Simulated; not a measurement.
# Single-point calculation, with input and output: AlGaAs2

System: AlGaAs2 (4 atoms in the cell).
Method: DFT r2SCAN, scalar-relativistic, plane waves, PAW, no spin polarisation.

The structure was made by swapping elements on the sites of another compound; it need not be a known phase. It belongs to a series of runs on one base structure; here: N -> As on all its sites. Figures and captions count atoms from 1; the log counts them from 0 in places.

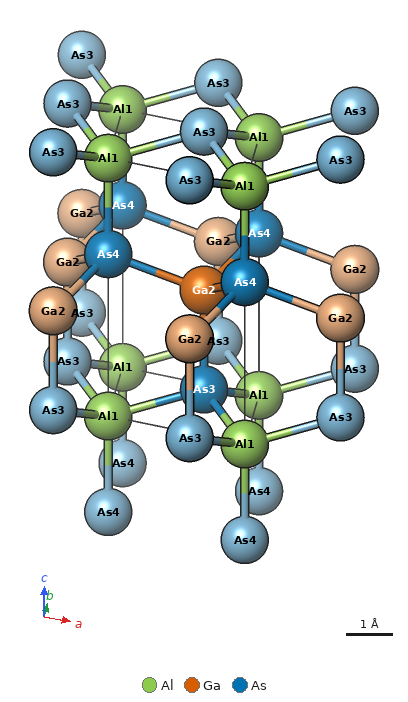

Figure 1. The structure as given in the input (ball-and-stick view of the cell of the calculation, seen at an oblique angle; neighbours outside the cell are drawn fainter; atoms are numbered from 1 in the order of the input). Near neighbours in the crystal (not all of them lie inside the picture): Al has 4 As at 2.19 to 2.20 Å; Ga has 4 As at 2.23 to 2.27 Å; As has 3 Al at 2.20 Å and 1 Ga at 2.27 Å; As has 1 Al at 2.19 Å and 3 Ga at 2.23 Å.

### Key numbers

| quantity | value |
| --- | --- |
| outcome | converged |
| space group (tolerance 0.01 Å) | P3m1 (156) |
| electrons treated | 46 |
| free energy | −14059.3698 eV |
| Fermi energy | 12.109 eV |
| gap on the k-point mesh | 1.37 eV |
| pressure | 43.76 GPa |
| largest force (length of the vector) | 1.090 eV/Å |
| hardware | 1 thread of Intel Xeon @ 2.90GHz (Ice Lake), 192 GiB of memory available, shared host |
| wall time | 8.6 s |
| peak memory | 0.53 GiB |

### Notes

The cell is under a pressure of 44 GPa at this level, so it is not at its volume of zero pressure.

### Input
```yaml
crystal:
  lattice:
    - [3.6319695807, 0.0, 0.0]
    - [-1.8159847903, 3.1453779227, 0.0]
    - [0.0, 0.0, 5.8847154029]
  atoms:
    - { symbol: Al, position: [0.0, 0.0, 0.9993125558] }
    - { symbol: Ga, position: [0.6666666667, 0.3333333333, 0.4973012055] }
    - { symbol: As, position: [0.6666666667, 0.3333333333, 0.1122040997] }
    - { symbol: As, position: [0.0, 0.0, 0.627582149] }
basis:
  ecutwfc: 500
kpoints:
  mp_grid: { grid: [6, 6, 4] }
hamiltonian:
  xc: r2scan
scf:
  occupations: { method: gaussian, width: 0.1 }
output:
  forces: true
  stress: true
  eigenvalues: true
```

Launched with:
```bash
dft run input.yaml --threads 1 --pin off --max-ram 2560MiB --backend cpu --events-out ev --progress --plain --runs-dir out
```

### The program's output
```
Engine: dft, x86_64-unknown-linux-gnu
Pseudopotentials: kind: paw
Pseudopotential: Al, paw, valence charge 3, recommended cutoff 500 eV (meta_gga), Al.paw
Pseudopotential: Ga, paw, valence charge 13, recommended cutoff 500 eV (meta_gga), Ga.paw
Pseudopotential: As, paw, valence charge 15, recommended cutoff 500 eV (meta_gga), As.paw
Functional definition: r2SCAN
  parameter k0 = 0.174
  parameter k1 = 0.065
  parameter a1 = 4.9479
  exchange = r2scan_x(k0 = k0, k1 = k1, a1 = a1)
  correlation = r2scan_c
Crystal: 4 atoms, lattice volume = 67.226 Å³
Basis set: ecut = 500 eV, 1737 PW (Γ), exchange–correlation on 108×108×180 points (64 copies of the dense FFT grid, shifted against one another)
Bands: 28, of which v1, the nominal top of the filled ones, is band 23 counted from 1 (22 counted from 0)
Symmetry: 6 space group operations
Space group: P3m1 (ITA 156), of the structure as read, at distance tolerance 4.1e-5 Å
k-points: 24 of 144 (time reversal used)
Non-local potential: Al, projectors of the file, l = 0: 2, l = 1: 2, l = 2: 1
Non-local potential: Ga, projectors of the file, l = 0: 2, l = 1: 2, l = 2: 3, l = 3: 1
Non-local potential: As, projectors of the file, l = 0: 2, l = 1: 2, l = 2: 3, l = 3: 1
PAW form: soft (Blöchl's): semilocal exchange-correlation on the pseudo side does not see the compensation charge
PAW frozen core: Al, regenerated for the run's functional (the file was generated under x = pbe(κ = 0.804, μ = 0.2195149727645171), c = pbe(β = 0.06672455060314922))
PAW frozen core: Ga, regenerated for the run's functional (the file was generated under x = pbe(κ = 0.804, μ = 0.2195149727645171), c = pbe(β = 0.06672455060314922))
PAW frozen core: As, regenerated for the run's functional (the file was generated under x = pbe(κ = 0.804, μ = 0.2195149727645171), c = pbe(β = 0.06672455060314922))
PAW one-centre angular grid: Al, 302 points (default); XC on 160 Gauss nodes
PAW one-centre angular grid: Ga, 590 points (default); XC on 160 Gauss nodes
PAW one-centre angular grid: As, 590 points (default); XC on 160 Gauss nodes
Initial density: superposition of atomic densities (neutral atoms: chi_scale 0, normalization atom), corrected by the library's trained network
Initial wavefunctions: pseudopotential atomic-orbital guess
Functional: x = r2scan, c = r2scan; τ floored in thin density (d = 2e-4 eV/Å³)
SCF iter   1: F=—  HF=-14059.291300 eV  |F-HF|=—  |Δ(HF+E_count)|=         —  Δρ=6.82e-3  dr2=2.91e-2  dr2_τ=4.23e-2  ethr=1.77e-3  ⟨swp⟩=6.0  Hψ=3008  notcnv=0
preconditioner: auto → Resta (q_TF=auto, 2.561 Å⁻¹)  ε∞=3.5  [insulator: Δε(μ)=1.363 eV  Ē_g=14.707 eV  σ=0.100 eV  W_gap=1.00  n_scr=22 (ndim 8)  ℏωp=23.1 eV  f_vac=0.013  D(μ)=0.00/eV (n_scr^D=0)  ε∞_Penn≈3.5]
SCF iter   2: F=—  HF=-14059.370827 eV  |F-HF|=—  |Δ(HF+E_count)|=   7.95e-2  Δρ=2.97e-3  dr2=6.99e-3  dr2_τ=9.62e-5  ethr=6.33e-5  ⟨swp⟩=2.0  Hψ=1512  notcnv=0  defer=24
SCF iter   3: F=—  HF=-14059.370067 eV  |F-HF|=—  |Δ(HF+E_count)|=   7.60e-4  Δρ=1.98e-3  dr2=2.66e-3  dr2_τ=2.57e-5  ethr=1.52e-5  ⟨swp⟩=2.0  Hψ=825  notcnv=0
automatic band count: iteration 3 solves 27 bands in place of 28: the levels show a gap, and the empty bands left out lie too high to hold charge; the band table lists the bands solved (type scf.n_extra_bands for more)
SCF iter   4: F=—  HF=-14059.369828 eV  |F-HF|=—  |Δ(HF+E_count)|=   2.39e-4  Δρ=4.15e-4  dr2=6.40e-5  dr2_τ=2.35e-6  ethr=5.77e-6  ⟨swp⟩=2.0  Hψ=946  notcnv=0
SCF iter   5: F=—  HF=-14059.369778 eV  |F-HF|=—  |Δ(HF+E_count)|=   4.96e-5  Δρ=1.82e-4  dr2=1.41e-5  dr2_τ=4.31e-7  ethr=1.39e-7  ⟨swp⟩=2.0  Hψ=1200  notcnv=0
SCF iter   6: F=—  HF=-14059.369783 eV  |F-HF|=—  |Δ(HF+E_count)|=   5.15e-6  Δρ=5.07e-5  dr2=2.19e-6  dr2_τ=3.92e-8  ethr=3.06e-8  ⟨swp⟩=2.0  Hψ=887  notcnv=0
SCF iter   7: F=—  HF=-14059.369784 eV  |F-HF|=—  |Δ(HF+E_count)|=   6.95e-7  Δρ=1.56e-5  dr2=1.69e-7  dr2_τ=2.49e-9  ethr=4.76e-9  ⟨swp⟩=2.0  Hψ=1080  notcnv=0
SCF iter   8: F=-14059.369784 eV  HF=-14059.369784 eV  |F-HF|=1.07e-8  |Δ(HF+E_count)|=   5.74e-8  Δρ=4.40e-6  dr2=1.57e-8  dr2_τ=4.10e-10  ethr=2.17e-10  ⟨swp⟩=5.5  Hψ=2799  notcnv=0
SCF 1 converged in 8 iterations: F = -14059.369784 eV  dr2 = 1.57e-8
  greatest PAW one-centre occupation: 0.999 electrons in one spin orbital (limit 2), on the As atom at site 3 (counted from 0), in its partial waves of l = 2
```

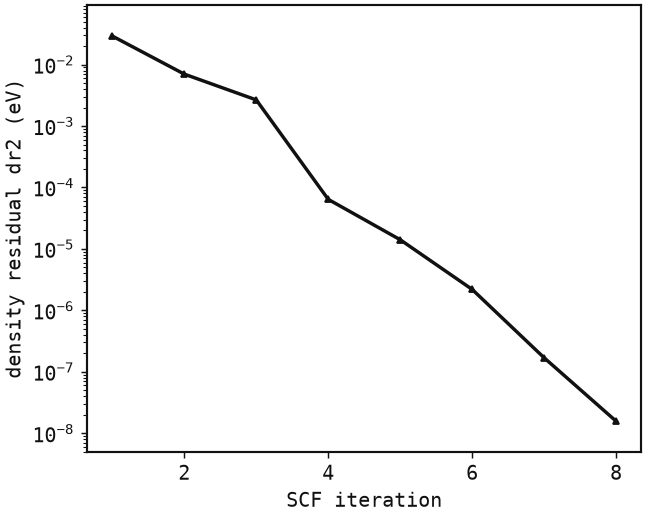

Figure 2. Convergence of the self-consistent field: density residual dr2 against the SCF iteration. The residual falls at every step.

```
SCF converged after 8 iterations
Free energy (F): -14059.369784 eV
Harris-Foulkes:  -14059.369784 eV  (|F-HF|=1.07e-8)
Internal energy: -14059.369784 eV  (E = F + TS)
E sigma→0 (E₀):  -14059.369784 eV
Fermi energy:    12.109405 eV
--- Per-component energies (eV) ---
  E_band       = -448.719144
  E_kinetic    = 367.367200
  E_local      = -5681.813741  (includes V_loc(G=0)·N_el)
  E_nonlocal   = -902.862514
  E_hartree    = 3006.094708
  E_xc         = -258.600819
  E_vxc        = -274.434799  (∫ρ·V_xc dr)
  E_paw        = -6170.114438  (= ΣΔE_a)
  E_vpaw       = 17.328269  (= ΣTr[D̂ρ^β])
  E_aug_tail   = -0.000057  (compensation charges beyond the density's cutoff)
  E_vtau       = 13.505464  (kinetic-family band-sum trace: ∫τ·v_τ [+ j·A + Jᵃ·Aᵃ] dr)
  E_ewald      = -4415.812129
  E_core_change = -3.627993  (= ΣΔE_core)
  E_smearing   = -0.000000  (= −TS)
  E_closure    = -0.000000  (closes the sum)
  Σ components = -14059.369784   (vs F -14059.369784, Δ=0.00e0)
--- Forces (eV/Å), atoms counted from 1 ---
  atom   1  Al     0.00000000    -0.00000000     0.43407200
  atom   2  Ga    -0.00000000     0.00000000    -0.54387865
  atom   3  As     0.00000000    -0.00000000     1.08975871
  atom   4  As    -0.00000000     0.00000000    -0.97998106
  max |Σ_I F_I| component: 2.90e-5 eV/Å
--- Stress (GPa, compression-positive) ---
       43.023458      -0.000000       0.000000
       -0.000000      43.023458      -0.000000
        0.000000      -0.000000      45.236925
  P = ⅓ Tr σ = 43.7613 GPa (437.613 kbar)
--- Band table (eV; the first three rows and the last of 24) ---
  k-point 0: bands = ["-24.5115", "-24.5115", "-24.4951", "-24.4736", "-24.4736", "-24.3365", "-24.3168", "-24.3168", "-24.2914", "-24.2914", "-4.4685", "-4.3153", "-4.3153", "-4.1571", "-4.1571", "-3.8165", "-1.0673", "3.2575", "9.6654", "9.6654", "11.3077", "11.4275", "11.4275", "13.9098", "15.6117", "15.6117", "16.0789"]
  k-point 1: bands = ["-24.5115", "-24.5115", "-24.4951", "-24.4736", "-24.4736", "-24.3365", "-24.3168", "-24.3168", "-24.2914", "-24.2914", "-4.4874", "-4.3153", "-4.3153", "-4.1573", "-4.1573", "-3.5501", "-1.7256", "4.3851", "9.5966", "9.8460", "9.8460", "11.1356", "11.1356", "14.1436", "15.7576", "15.7576", "15.9713"]
  k-point 2: bands = ["-24.5115", "-24.5115", "-24.4951", "-24.4735", "-24.4735", "-24.3364", "-24.3168", "-24.3168", "-24.2914", "-24.2914", "-4.5008", "-4.3154", "-4.3154", "-4.1575", "-4.1575", "-2.9658", "-2.6094", "6.4781", "7.1491", "10.1647", "10.1647", "10.7109", "10.7109", "14.6698", "15.1213", "16.1107", "16.1107"]
  k-point 23: bands = ["-24.5094", "-24.5089", "-24.4918", "-24.4741", "-24.4738", "-24.3327", "-24.3175", "-24.3165", "-24.2896", "-24.2896", "-4.5456", "-4.3079", "-4.2641", "-4.1785", "-4.1662", "-0.5057", "-0.1111", "3.1903", "4.2948", "6.0088", "6.0247", "9.3380", "9.4519", "14.1370", "15.1715", "16.0808", "17.0250"]
```

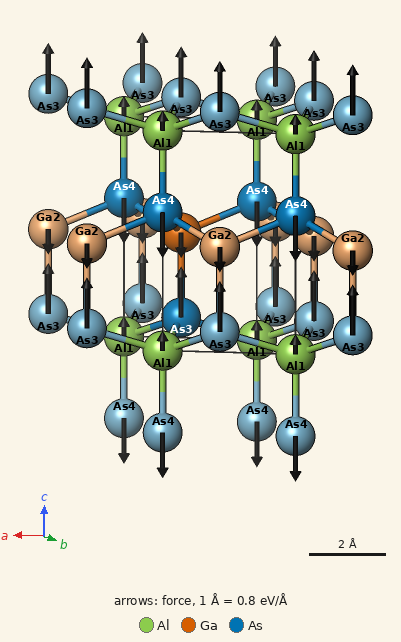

Figure 3. Forces on the atoms as black arrows (ball-and-stick view of the cell of the calculation, seen at an oblique angle; neighbours outside the cell are drawn fainter; atoms are numbered from 1 in the order of the input). The largest act on As3 (1.09 eV/Å); As4 (0.98 eV/Å); Ga2 (0.54 eV/Å); Al1 (0.43 eV/Å). The geometry is not a stationary point of this energy.

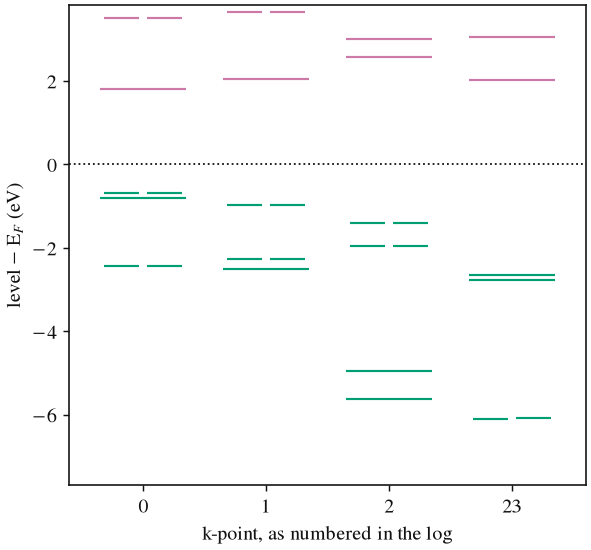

Figure 4. Kohn–Sham levels near the Fermi level (dotted) at the few k-points that the log prints; levels within 0.02 eV of each other stand side by side. Among these points the highest filled and lowest empty levels are 2.48 eV apart; the gap on the full mesh, 1.37 eV, has an edge at a point that isn't printed.
